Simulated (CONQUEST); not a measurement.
**As: 7 runs along one coordinate**

System: As (Pm-3m, 1 atom in the cell).
Method: Kohn-Sham DFT of a periodic cell, PBEsol, PseudoDojo NC PBEsol, no spin polarisation (CONQUEST 1.3).

The 7 runs differ only in the geometry, by an even scaling of the cell at fixed fractional positions. The structure derives from a Materials Project entry.

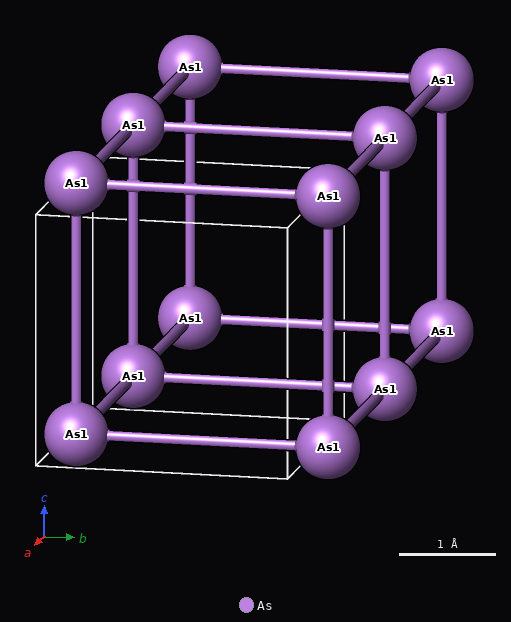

Figure 1. The structure of run 4 (ball-and-stick view of the cell of the calculation, repeated 3 × 2 × 2, seen slightly off an axis; atoms are numbered from 1 in the order of the input). An atom can appear more than once, as a periodic image.

**Input of run 4**
```
IO.Title As
IO.Coordinates coords.dat
IO.FractionalAtomicCoords T
IO.Iprint 2
IO.Iprint_init 1
General.NumberOfSpecies 1
General.PseudopotentialType hamann
AtomMove.TypeOfRun static
AtomMove.FullStress T
Grid.PointsAlongX 32
Grid.PointsAlongY 32
Grid.PointsAlongZ 32
DM.SolutionMethod diagon
Diag.MPMesh T
Diag.GammaCentred T
Diag.MPMeshX 10
Diag.MPMeshY 10
Diag.MPMeshZ 10
Diag.kT 0.00183747
minE.SCTolerance 1e-6
SC.MaxIters 100
IO.AtomChargeOutput T
%block ChemicalSpeciesLabel
1 74.920 As
%endblock
```

Command:
```bash
OMP_NUM_THREADS=1 Conquest
```

Lattice vectors (Å) and fractional positions of run 4:
```
   2.703682    0.000000    0.000000
   0.000000    2.703682    0.000000
   0.000000    0.000000    2.703682
As  0.500000  0.500000  0.500000
```

Run 2 has the same physical settings and fractional positions; its lattice vectors (Å) are:
```
   2.667141    0.000000    0.000000
   0.000000    2.667141    0.000000
   0.000000    0.000000    2.667141
```

**Results, with one run withheld**

| run | volume per atom (Å³) | free energy per atom, from the lowest run given (meV) | pressure (GPa) |
| --- | --- | --- | --- |
| 1 | 18.578 | 24.95 | 6.83 |
| 2 | 18.973 | ? | ? |
| 3 | 19.368 | 2.95 | 2.36 |
| 4 | 19.764 | 0.00 | −0.23 |
| 5 | 20.159 | 2.48 | −1.56 |
| 6 | 20.554 | 7.91 | −3.10 |
| 7 | 20.949 | 17.90 | −4.67 |

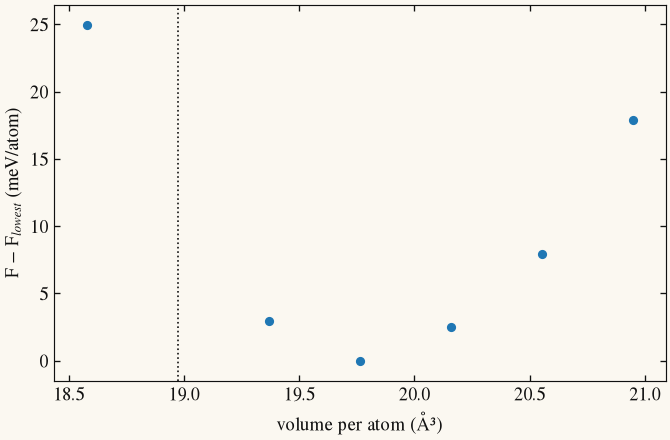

Figure 2. Free energy per atom of the runs given; the dotted line marks run 2.

Fit the runs given and predict run 2.

A cubic polynomial in V^(−2/3) (the Birch–Murnaghan form), fitted to the 6 runs given, misses them by at most 0.35 meV per atom. With x = V^(−2/3) − 0.13631 Å⁻², it reads F = 0.27978 − 522.31 x + 6.9336e+05 x² + 3.4375e+06 x³ (meV per atom). At run 2 it gives 10.93 meV per atom, and the run itself gives 11.16. The slope of the fit gives a pressure −dF/dV of 4.42 GPa there, and the run prints 4.30 GPa. The two needn't agree exactly: the fit is approximate, and the printed stress carries an error of its own. The fit has its minimum at 19.789 Å³ per atom, where V d²F/dV² gives 93.7 GPa: the bulk modulus at this level, since symmetry fixes the shape and the positions.

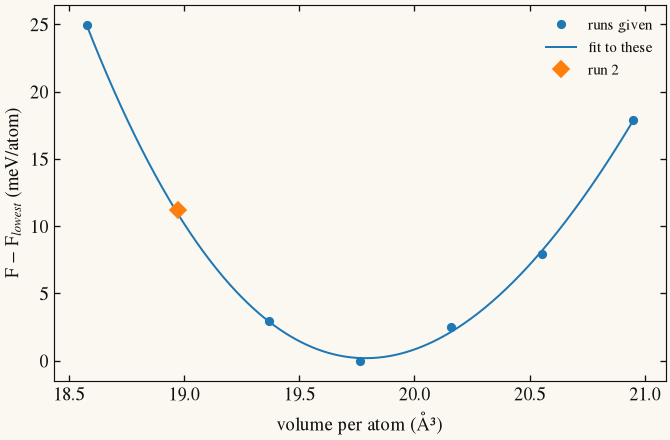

Figure 3. The fit and the withheld run.

**Some lines of the output (run 2)**
```
[...]
          DFT Total Energy                 :      -105.919111460202146 Ha
          Free Energy (E-TS)               :      -105.919471217945699 Ha
          DFT Total Energy                 :      -105.919281361779241 Ha
          Free Energy (E-TS)               :      -105.919392994881932 Ha
          DFT Total Energy                 :      -105.919305158129447 Ha
          Free Energy (E-TS)               :      -105.919392325172225 Ha
          DFT Total Energy                 :      -105.919305343339502 Ha
          Free Energy (E-TS)               :      -105.919391834122465 Ha
          DFT Total Energy                 :      -105.919304875023002 Ha
          Free Energy (E-TS)               :      -105.919392241684420 Ha
          DFT Total Energy                 :      -105.919305276999680 Ha
      | Free Energy as E-TS      =      -105.919392241684420 Ha
      |* DFT total energy        =      -105.919305276999680 Ha
    force: Average pressure:      4.30102690 GPa
```

Notes: With a small basis of atomic orbitals these values can differ much from converged plane-wave results.

Run times: 7 timed runs behind this (PBEsol equation of state) needed 53 to 70 s of wall time each (median 60 s), on one thread of Intel Xeon Platinum 8259CL (Skylake/Cascade Lake). The hosts were shared, so the times are rough.
